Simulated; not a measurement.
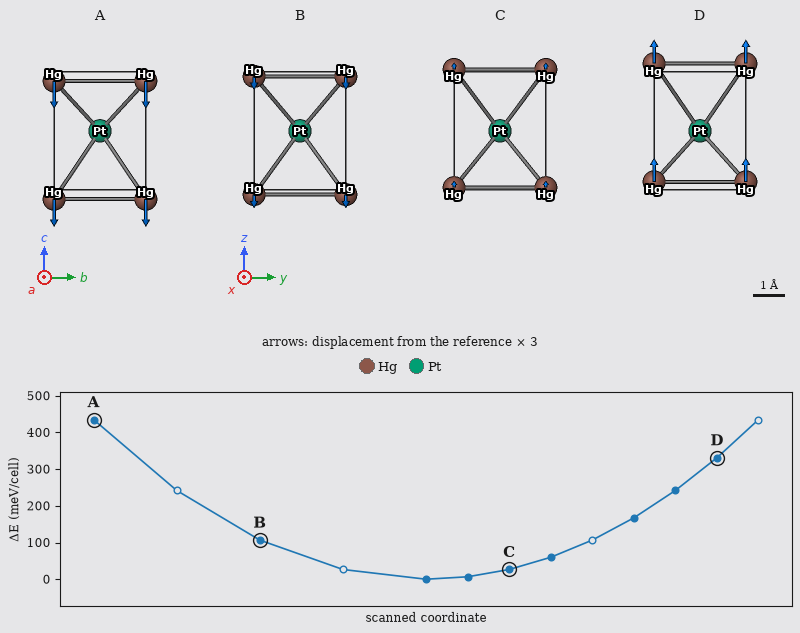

A scan of a crystal of HgPt (P4/mmm) along one coordinate. Hollow markers are points alike by symmetry, not computed again. The picture is a ball-and-stick view of the cell of the calculation, seen along the a axis. Blue arrows: displacements from the reference.

Level of theory: DFT r2SCAN, scalar-relativistic, plane waves, PAW. Settings: plane-wave cutoff 500 eV; k-point mesh 16 × 16 × 12; occupations gaussian; smearing width 0.15 eV; no spin polarisation. Energies (free energies at the smearing named) are counted from the cell as listed in its source, which wasn't relaxed.

Question: Which coordinate changes from frame to frame?

Answer: The whole Hg sublattice is shifted rigidly, along Cartesian [0 0 1], all else fixed. In the frames the displacement is −0.30 Å (A), −0.15 Å (B), 0.075 Å (C), 0.2625 Å (D). Of the computed points the lowest is at the displacement 0.00 Å, 0 meV/cell. The curvature at zero is about 9.4 eV/Å² per cell. The well is symmetric. At the highest point the shortest interatomic distance is 2.65 Å, against 2.84 Å in the reference. The distortion takes the space group from P4/mmm to P4mm.

Run times: 9 of the runs behind this (r2SCAN single point; inputs of 2 atoms) took 31 to 67 s of wall time each (median 49 s), on one thread of Arm Neoverse V1. Launch command: `dft run input.yaml --threads 1 --pin off --max-ram 2560MiB --backend cpu --events-out ev --progress --plain --runs-dir out`. The hosts were shared, so the times are rough. The program was a development build.
